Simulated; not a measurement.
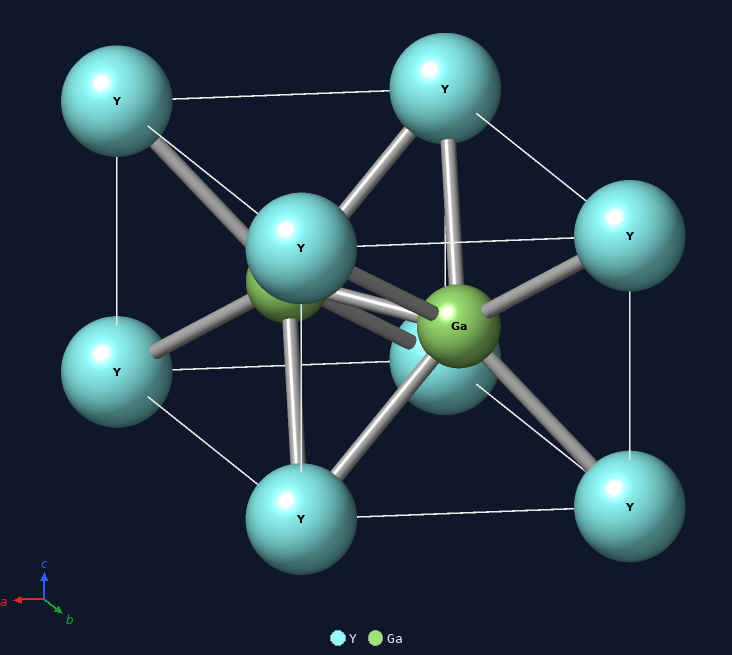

An orthographic ball-and-stick view of the structure, from a general direction. The lines enclose the conventional unit cell; boundary atoms appear with their images. Cell: a = 4.211 Å, b = 4.211 Å, c = 4.112 Å, α = 90.00°, β = 90.00°, γ = 120.00°.

Caption:

- Formula: YGa2.
- Space group: P6/mmm (No. 191). Lattice: primitive hexagonal.
- The prototype is AlB₂ type.
- Atoms per cell: 3 (1 Y, 2 Ga).
- Y is surrounded by twelve Ga at about 3.2 Å. Each Ga has six Y and three Ga (about 3.2 Å to Y, 2.4 Å to Ga).
- The bonds build a three-dimensional framework.

The model was built from a structure as deposited in the Crystallography Open Database. Earlier steps of the study may have refined or changed the cell and positions. It went into a calculation with the program.

Timing: the PBE single point behind this (3 atoms in its input) took 2.9 s on one thread of AMD EPYC 7R43 (Zen 3), with a peak memory of 0.38 GiB. The host was shared with other jobs. The program was a development build.
